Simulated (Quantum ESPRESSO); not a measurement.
# Single-point calculation, with input and output: SiO2 (part 1 of 2)

- system: SiO2 (P1, 12 atoms in the cell)
- method: Kohn-Sham DFT of a periodic cell, rPW86PBE with rVV10, PseudoDojo 0.5 SR PBE standard, no spin polarisation (Quantum ESPRESSO 7.5)

The structure derives from an entry of the Crystallography Open Database.

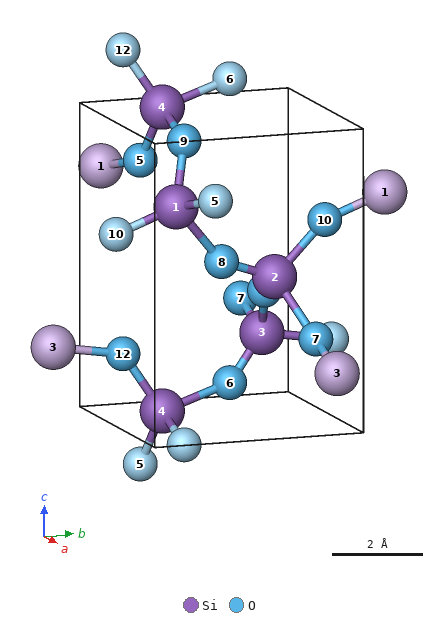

The input geometry (ball-and-stick view of the cell of the calculation, seen slightly off an axis; neighbours outside the cell are drawn fainter; atoms are numbered from 1 in the order of the input). An atom can appear more than once, as a periodic image. Near neighbours in the periodic cell (some may lie outside the picture): Si has 4 O at 1.35 to 1.85 Å; O has 2 Si at 1.35 to 1.85 Å.

## Input file
```
&CONTROL
  calculation = 'scf'
  prefix = 'pwscf'
  outdir = './tmp'
  pseudo_dir = './pseudo'
  tprnfor = .true.
  tstress = .true.
  disk_io = 'nowf'
/
&SYSTEM
  ibrav = 0
  nat = 12
  ntyp = 2
  ecutwfc = 84
  nbnd = 43
  input_dft = 'rvv10'
  occupations = 'smearing'
  smearing = 'mv'
  degauss = 0.00734986
  tot_charge = -0.1
/
&ELECTRONS
  conv_thr = 2.4d-09
  electron_maxstep = 120
  mixing_beta = 0.5
  mixing_ndim = 12
/
ATOMIC_SPECIES
Si    28.0850 Si.upf
O     15.9990 O.upf
CELL_PARAMETERS angstrom
   4.9820000000    0.0000000000    0.0000000000
   0.0000000000    4.9820000000    0.0000000000
   0.0000000000    0.0000000000    6.9630000000
ATOMIC_POSITIONS crystal
Si     0.7809090000    0.1808840000    0.7539310000
Si     0.7104020000    0.6785420000    0.4903120000
Si     0.2215900000    0.7939130000    0.2350640000
Si     0.2836620000    0.2941040000    0.0094730000
O      0.1065410000    0.2522150000    0.8129190000
O      0.2465440000    0.6304980000    0.0813540000
O      0.9444030000    0.7919070000    0.3111420000
O      0.7255930000    0.4190860000    0.5546160000
O      0.6164100000    0.2786160000    0.9436390000
O      0.7679740000    0.8981210000    0.6754190000
O      0.4245260000    0.7328770000    0.4042370000
O      0.2383240000    0.1219760000    0.2000840000
K_POINTS automatic
5 5 3 0 0 0
```

Machine: 1 thread of AMD EPYC (Zen 3), 24 GiB of memory available, shared host.

Launched with:
```bash
OMP_NUM_THREADS=1 pw.x -in pw.in > pw.out
```

## Log
```
This program is part of the open-source Quantum ESPRESSO suite
     for quantum simulation of materials; please cite
         "P. Giannozzi et al., J. Phys.:Condens. Matter 21 395502 (2009);
         "P. Giannozzi et al., J. Phys.:Condens. Matter 29 465901 (2017);
         "P. Giannozzi et al., J. Chem. Phys. 152 154105 (2020);
          URL
     in publications or presentations arising from this work. More details at

     IMPORTANT: XC functional enforced from input :
     Exchange-correlation= RVV10
                           (   1   4  13   4  26   0   0)
     Any further DFT definition will be discarded
     Please, verify this is what you really want

     G-vector sticks info
     --------------------
     sticks:   dense  smooth     PW     G-vecs:    dense   smooth      PW
     Sum        2377    2377    657               121389   121389   17345

     Using Slab Decomposition

     bravais-lattice index     =            0
     lattice parameter (alat)  =       9.4146  a.u.
     unit-cell volume          =    1166.2736 (a.u.)^3
     number of atoms/cell      =           12
     number of atomic types    =            2
     number of electrons       =        64.10
     number of Kohn-Sham states=           43
     kinetic-energy cutoff     =      84.0000  Ry
     charge density cutoff     =     336.0000  Ry
     scf convergence threshold =      2.4E-09
     mixing beta               =       0.5000
     number of iterations used =           12  plain     mixing
     Exchange-correlation= RVV10
                           (   1   4  13   4  26   0   0)

     celldm(1)=   9.414616  celldm(2)=   0.000000  celldm(3)=   0.000000
     celldm(4)=   0.000000  celldm(5)=   0.000000  celldm(6)=   0.000000

     crystal axes: (cart. coord. in units of alat)
               a(1) = (   1.000000   0.000000   0.000000 )
               a(2) = (   0.000000   1.000000   0.000000 )
               a(3) = (   0.000000   0.000000   1.397631 )

     reciprocal axes: (cart. coord. in units 2 pi/alat)
               b(1) = (  1.000000  0.000000  0.000000 )
               b(2) = (  0.000000  1.000000  0.000000 )
               b(3) = (  0.000000  0.000000  0.715496 )

     PseudoPot. # 1 for Si read from file:
     Si.upf
     Pseudo is Norm-conserving + core correction, Zval =  4.0
     Generated using ONCVPSP code by D. R. Hamann
     Using radial grid of 1510 points,  6 beta functions with:
                l(1) =   0
                l(2) =   0
                l(3) =   1
                l(4) =   1
                l(5) =   2
                l(6) =   2

     PseudoPot. # 2 for O  read from file:
     O.upf
     Pseudo is Norm-conserving + core correction, Zval =  6.0
     Generated using ONCVPSP code by D. R. Hamann
     Using radial grid of  936 points,  5 beta functions with:
                l(1) =   0
                l(2) =   0
                l(3) =   1
                l(4) =   1
                l(5) =   2

     atomic species   valence    mass     pseudopotential
     Si                4.00    28.08500     Si( 1.00)
     O                 6.00    15.99900     O ( 1.00)

     No symmetry found

   Cartesian axes

     site n.     atom                  positions (alat units)
         1        Si     tau(   1) = (   0.7809090   0.1808840   1.0537177  )
         2        Si     tau(   2) = (   0.7104020   0.6785420   0.6852755  )
         3        Si     tau(   3) = (   0.2215900   0.7939130   0.3285328  )
         4        Si     tau(   4) = (   0.2836620   0.2941040   0.0132398  )
         5        O      tau(   5) = (   0.1065410   0.2522150   1.1361612  )
         6        O      tau(   6) = (   0.2465440   0.6304980   0.1137029  )
         7        O      tau(   7) = (   0.9444030   0.7919070   0.4348619  )
         8        O      tau(   8) = (   0.7255930   0.4190860   0.7751488  )
         9        O      tau(   9) = (   0.6164100   0.2786160   1.3188596  )
        10        O      tau(  10) = (   0.7679740   0.8981210   0.9439869  )
        11        O      tau(  11) = (   0.4245260   0.7328770   0.5649744  )
        12        O      tau(  12) = (   0.2383240   0.1219760   0.2796437  )

     number of k points=    38  Marzari-Vanderbilt smearing, width (Ry)=  0.0073
                       cart. coord. in units 2pi/alat
        k(    1) = (   0.0000000   0.0000000   0.0000000), wk =   0.0266667
        k(    2) = (   0.0000000   0.0000000   0.2384987), wk =   0.0533333
        k(    3) = (   0.0000000   0.2000000   0.0000000), wk =   0.0533333
        k(    4) = (   0.0000000   0.2000000   0.2384987), wk =   0.0533333
        k(    5) = (   0.0000000   0.4000000   0.0000000), wk =   0.0533333
        k(    6) = (   0.0000000   0.4000000   0.2384987), wk =   0.0533333
        k(    7) = (   0.2000000   0.2000000   0.0000000), wk =   0.0533333
        k(    8) = (   0.2000000   0.2000000   0.2384987), wk =   0.0533333
        k(    9) = (   0.2000000   0.4000000   0.0000000), wk =   0.0533333
        k(   10) = (   0.2000000   0.4000000   0.2384987), wk =   0.0533333
        k(   11) = (   0.4000000   0.4000000   0.0000000), wk =   0.0533333
        k(   12) = (   0.4000000   0.4000000   0.2384987), wk =   0.0533333
        k(   13) = (   0.2000000   0.0000000   0.0000000), wk =   0.0533333
        k(   14) = (   0.0000000  -0.2000000   0.2384987), wk =   0.0533333
        k(   15) = (   0.2000000   0.0000000  -0.2384987), wk =   0.0533333
        k(   16) = (  -0.2000000   0.0000000  -0.2384987), wk =   0.0533333
        k(   17) = (   0.4000000   0.0000000   0.0000000), wk =   0.0533333
        k(   18) = (   0.0000000  -0.4000000   0.2384987), wk =   0.0533333
        k(   19) = (   0.4000000   0.0000000  -0.2384987), wk =   0.0533333
        k(   20) = (  -0.4000000   0.0000000  -0.2384987), wk =   0.0533333
        k(   21) = (  -0.2000000   0.2000000   0.0000000), wk =   0.0533333
        k(   22) = (  -0.2000000  -0.2000000   0.2384987), wk =   0.0533333
        k(   23) = (  -0.2000000   0.2000000  -0.2384987), wk =   0.0533333
        k(   24) = (   0.2000000  -0.2000000  -0.2384987), wk =   0.0533333
        k(   25) = (  -0.2000000   0.4000000   0.0000000), wk =   0.0533333
        k(   26) = (   0.4000000   0.2000000   0.0000000), wk =   0.0533333
        k(   27) = (   0.4000000  -0.2000000   0.0000000), wk =   0.0533333
        k(   28) = (  -0.2000000  -0.4000000   0.2384987), wk =   0.0533333
        k(   29) = (  -0.2000000   0.4000000  -0.2384987), wk =   0.0533333
        k(   30) = (   0.2000000  -0.4000000  -0.2384987), wk =   0.0533333
        k(   31) = (   0.4000000   0.2000000  -0.2384987), wk =   0.0533333
        k(   32) = (  -0.4000000  -0.2000000  -0.2384987), wk =   0.0533333
        k(   33) = (   0.4000000  -0.2000000   0.2384987), wk =   0.0533333
        k(   34) = (  -0.4000000   0.2000000   0.2384987), wk =   0.0533333
        k(   35) = (  -0.4000000   0.4000000   0.0000000), wk =   0.0533333
        k(   36) = (  -0.4000000  -0.4000000   0.2384987), wk =   0.0533333
        k(   37) = (  -0.4000000   0.4000000  -0.2384987), wk =   0.0533333
        k(   38) = (   0.4000000  -0.4000000  -0.2384987), wk =   0.0533333

     Dense  grid:   121389 G-vectors     FFT dimensions: (  60,  60,  80)

     Initial potential from superposition of free atoms

     starting charge      63.9975, renormalised to      64.1000

Carrying out rVV10 run using the following parameters:
Nqs =      20    Nr_points =    1024   r_max =   100.000
b_value =  6.30000    beta =  0.00901
     q_mesh =  0.00010000  0.00030000  0.00058939  0.00100810
               0.00161396  0.00249058  0.00375900  0.00559430
               0.00824984  0.01209221  0.01765183  0.02569619
               0.03733578  0.05417739  0.07854596  0.11380545
               0.16482331  0.23864234  0.34545298  0.50000000

Gradients computed in Reciprocal space

     Starting wfcs are   48 randomized atomic wfcs

     Self-consistent Calculation

     iteration #  1     ecut=    84.00 Ry     beta= 0.50
     Davidson diagonalization with overlap
     ethr =  1.00E-02,  avg # of iterations =  4.8

     total energy              =    -298.69167387 Ry
     estimated scf accuracy    <       3.55460206 Ry

     iteration #  2     ecut=    84.00 Ry     beta= 0.50
     Davidson diagonalization with overlap
     ethr =  5.55E-03,  avg # of iterations =  2.0

     total energy              =    -299.66229474 Ry
     estimated scf accuracy    <       0.33097024 Ry

     iteration #  3     ecut=    84.00 Ry     beta= 0.50
     Davidson diagonalization with overlap
     ethr =  5.16E-04,  avg # of iterations =  5.3

     total energy              =    -299.70244400 Ry
     estimated scf accuracy    <       0.03074582 Ry

     iteration #  4     ecut=    84.00 Ry     beta= 0.50
     Davidson diagonalization with overlap
     ethr =  4.80E-05,  avg # of iterations =  7.9

     total energy              =    -299.70800923 Ry
     estimated scf accuracy    <       0.00663561 Ry

     iteration #  5     ecut=    84.00 Ry     beta= 0.50
     Davidson diagonalization with overlap
     ethr =  1.04E-05,  avg # of iterations =  5.6

     total energy              =    -299.70812960 Ry
     estimated scf accuracy    <       0.00110988 Ry

     iteration #  6     ecut=    84.00 Ry     beta= 0.50
     Davidson diagonalization with overlap
     ethr =  1.73E-06,  avg # of iterations =  4.8

     total energy              =    -299.70840601 Ry
     estimated scf accuracy    <       0.00003227 Ry

     iteration #  7     ecut=    84.00 Ry     beta= 0.50
     Davidson diagonalization with overlap
     ethr =  5.03E-08,  avg # of iterations =  2.2

     total energy              =    -299.70841094 Ry
     estimated scf accuracy    <       0.00000814 Ry

     iteration #  8     ecut=    84.00 Ry     beta= 0.50
     Davidson diagonalization with overlap
     ethr =  1.27E-08,  avg # of iterations =  2.0

     total energy              =    -299.70841274 Ry
     estimated scf accuracy    <       0.00000060 Ry

     iteration #  9     ecut=    84.00 Ry     beta= 0.50
     Davidson diagonalization with overlap
     ethr =  9.34E-10,  avg # of iterations =  2.0

     total energy              =    -299.70841286 Ry
     estimated scf accuracy    <       0.00000012 Ry

     iteration # 10     ecut=    84.00 Ry     beta= 0.50
     Davidson diagonalization with overlap
     ethr =  1.87E-10,  avg # of iterations =  2.0

     total energy              =    -299.70841289 Ry
     estimated scf accuracy    <          4.6E-09 Ry

     iteration # 11     ecut=    84.00 Ry     beta= 0.50
     Davidson diagonalization with overlap
     ethr =  7.23E-12,  avg # of iterations =  2.6

     End of self-consistent calculation

          k = 0.0000 0.0000 0.0000 ( 15207 PWs)   bands (ev):

   -18.2242 -17.6200 -17.0276 -16.4400 -16.2501 -15.9151 -15.8625 -15.1813
    -7.7756  -5.9549  -5.6151  -4.5448  -4.2597  -4.0865  -3.6726  -3.3296
    -2.0359  -1.8020  -1.4600  -1.2054  -1.0204  -0.8321  -0.6031  -0.5540
    -0.3744  -0.1633  -0.0871   0.1953   0.4516   0.8318   1.4429   1.6403
     6.2512   9.2863   9.7617   9.8759  10.1012  10.5417  10.9588  11.3262
    11.8028  12.0874  12.4472

          k = 0.0000 0.0000 0.2385 ( 15186 PWs)   bands (ev):

   -18.1466 -17.8083 -16.8553 -16.4490 -16.2338 -15.9635 -15.8833 -15.1879
    -7.4966  -6.7272  -4.9802  -4.5722  -4.2790  -3.9935  -3.7529  -3.5474
    -1.9006  -1.6423  -1.3719  -1.2385  -0.9211  -0.8697  -0.7934  -0.7093
    -0.3300  -0.2452   0.0072   0.3207   0.4854   0.6933   1.3838   1.5618
     6.7751   8.3513   9.8375  10.0540  10.3672  10.5175  11.0777  11.5023
    11.6868  12.1568  12.2964

          k = 0.0000 0.2000 0.0000 ( 15157 PWs)   bands (ev):

   -18.1438 -17.5524 -17.1404 -16.5139 -16.2671 -15.9171 -15.8693 -15.1704
    -7.5922  -5.9079  -5.7060  -4.5586  -4.2167  -4.0540  -3.6258  -3.3443
    -2.1095  -1.7520  -1.4653  -1.1973  -1.0445  -0.9321  -0.6403  -0.5391
    -0.4154  -0.2625  -0.1152   0.2430   0.4334   0.7948   1.4374   1.5914
     6.6322   9.3645   9.6209   9.9785  10.1414  10.3804  10.9638  11.1689
    11.6636  12.0870  12.3409

          k = 0.0000 0.2000 0.2385 ( 15170 PWs)   bands (ev):

   -18.0678 -17.7552 -16.9408 -16.5558 -16.2830 -15.9195 -15.8808 -15.1755
    -7.3410  -6.6770  -4.9556  -4.7361  -4.1499  -4.0047  -3.7262  -3.4812
    -1.9912  -1.6552  -1.3769  -1.3377  -1.0461  -0.9145  -0.7292  -0.6246
    -0.3797  -0.2827  -0.0846   0.2927   0.4985   0.6876   1.4196   1.5572
     7.0591   8.5885   9.8024  10.0069  10.2111  10.3643  10.9811  11.4106
    11.5217  12.0167  12.2215

          k = 0.0000 0.4000 0.0000 ( 15170 PWs)   bands (ev):

   -17.9535 -17.4718 -17.3089 -16.7027 -16.2701 -15.9168 -15.8800 -15.1552
    -7.1425  -6.3968  -5.3286  -4.7061  -4.0780  -3.9352  -3.7258  -3.2756
    -2.1046  -1.6804  -1.5168  -1.3940  -1.1784  -0.9980  -0.7676  -0.6131
    -0.5310  -0.2044  -0.0436   0.2903   0.4602   0.7140   1.4337   1.4990
     7.4743   8.9142   9.6493   9.9776  10.2460  10.3994  10.7086  11.3362
    11.5869  11.8757  12.0876

          k = 0.0000 0.4000 0.2385 ( 15139 PWs)   bands (ev):

   -17.9152 -17.6066 -17.1731 -16.7536 -16.2701 -15.9028 -15.8805 -15.1571
    -7.0465  -6.6164  -5.1222  -4.6818  -4.1103  -3.9015  -3.7887  -3.3231
    -2.1098  -1.7203  -1.4856  -1.3397  -1.1434  -0.9539  -0.7275  -0.6930
    -0.5709  -0.3910  -0.0074   0.2682   0.5189   0.7004   1.4772   1.5462
     7.6935   8.9979   9.4910   9.7918  10.0243  10.4368  10.6559  11.0393
    11.5214  11.9980  12.1687

          k = 0.2000 0.2000 0.0000 ( 15149 PWs)   bands (ev):

   -18.0894 -17.5896 -17.0624 -16.5370 -16.2594 -15.9958 -15.8841 -15.2196
    -7.4135  -5.9716  -5.6304  -4.6618  -4.0781  -4.0128  -3.7096  -3.2720
    -2.0524  -1.8807  -1.4950  -1.1565  -1.0296  -0.9243  -0.7700  -0.5656
    -0.4482  -0.2798   0.0224   0.2269   0.3710   0.7737   1.2978   1.5193
     6.9943   9.2956   9.7281   9.8974  10.1804  10.3245  10.9836  11.1827
    11.5711  12.0109  12.1895

          k = 0.2000 0.2000 0.2385 ( 15158 PWs)   bands (ev):

   -18.0207 -17.7461 -16.9116 -16.5652 -16.2827 -15.9964 -15.9005 -15.2165
    -7.1803  -6.6310  -4.9799  -4.7600  -4.1437  -3.9363  -3.7870  -3.3722
    -1.9861  -1.7392  -1.5130  -1.4281  -1.0525  -0.8812  -0.7251  -0.5427
    -0.3737  -0.2087  -0.0273   0.2154   0.3616   0.7003   1.2748   1.5388
     7.3641   8.7925   9.7377  10.0029  10.1284  10.2812  11.0655  11.1748
    11.5003  11.8549  12.1167

          k = 0.2000 0.4000 0.0000 ( 15145 PWs)   bands (ev):

   -17.9048 -17.4506 -17.2843 -16.7423 -16.2617 -15.9822 -15.8931 -15.2010
    -6.9692  -6.2404  -5.4881  -4.8927  -3.9740  -3.8066  -3.7308  -3.1387
    -2.0671  -1.8142  -1.5638  -1.4894  -1.1434  -0.9612  -0.8446  -0.6726
    -0.4825  -0.3869   0.0796   0.2537   0.4749   0.7324   1.2994   1.4732
     7.7468   9.0984   9.5194   9.8538  10.2163  10.4832  10.7767  11.3935
    11.5849  11.8388  12.0164

          k = 0.2000 0.4000 0.2385 ( 15159 PWs)   bands (ev):

   -17.8722 -17.5646 -17.1749 -16.7718 -16.2713 -15.9663 -15.8983 -15.2013
    -6.8714  -6.4753  -5.2983  -4.8189  -4.0645  -3.7988  -3.7504  -3.1875
    -2.1055  -1.7701  -1.5923  -1.4598  -1.1263  -1.0805  -0.7230  -0.6402
    -0.5355  -0.2146   0.0099   0.1645   0.4017   0.7392   1.3353   1.4975
     7.9819   9.1934   9.5226   9.8081  10.0369  10.2913  10.6819  11.1995
    11.3916  11.6588  12.1720

          k = 0.4000 0.4000 0.0000 ( 15176 PWs)   bands (ev):
```

Time and hardware: the Quantum ESPRESSO run behind this (12 atoms in its input) needed 5.9 min on one thread of AMD EPYC 7B13 (Zen 3). The machine was shared with other jobs, which can slow a run.
